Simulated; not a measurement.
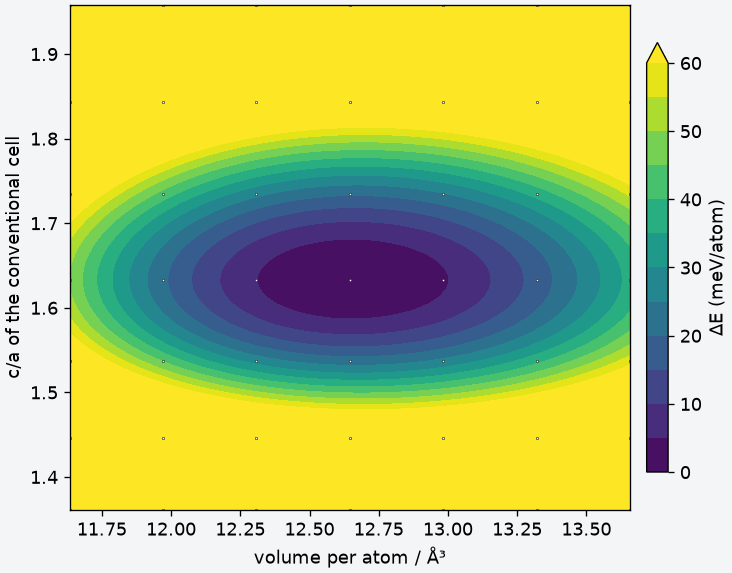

Ti2O (P-3m1, No. 164; 3 atoms in the cell). 
- The energy is mapped over volume and the cell's shape.
- The first coordinate is: volume per atom; the second: c/a of the conventional cell.
- Nothing is relaxed (fractional coordinates fixed).
- Grid: 7 × 7 points.
- Points are written as (first, second).
- Energies are in meV/atom, from the lowest grid point.
- The runs have no spin polarisation; a magnetic state may lie lower.
- These are results of an electronic-structure code, DFT PBE+U, scalar-relativistic, plane waves, PAW, not measurements. Settings: cutoff 520 eV, k-mesh 18×18×10 in the order of the run's cell vectors, gaussian smearing 0.15 eV, U_eff Ti 4 eV, no spin polarisation.

Drawn: filled contours, dots at the grid points, one colour for all values above the top of the scale. Between grid points the surface is interpolated.

**Estimate the position of the minimum and the force constants in these coordinates.**

The interpolated minimum is at volume per atom ≈ 12.646 Å³, c/a of the conventional cell ≈ 1.633. The curvatures there are about 0.25 eV/(Å³)² and 13 eV, with a cross term of about 0 eV/Å³ (per cell of 3 atoms). Round the minimum the two coordinates are nearly uncoupled.

PAW datasets: the set soft_1.

The run behind this (3 atoms in its input) took 22 min of wall time on 2 threads of Arm Neoverse N1. The command was `dft run input.yaml --threads 2 --pin off --max-ram 4096MiB --backend cpu --events-out ev --progress --plain --runs-dir out`. The host was shared with other jobs. The program was a development build.
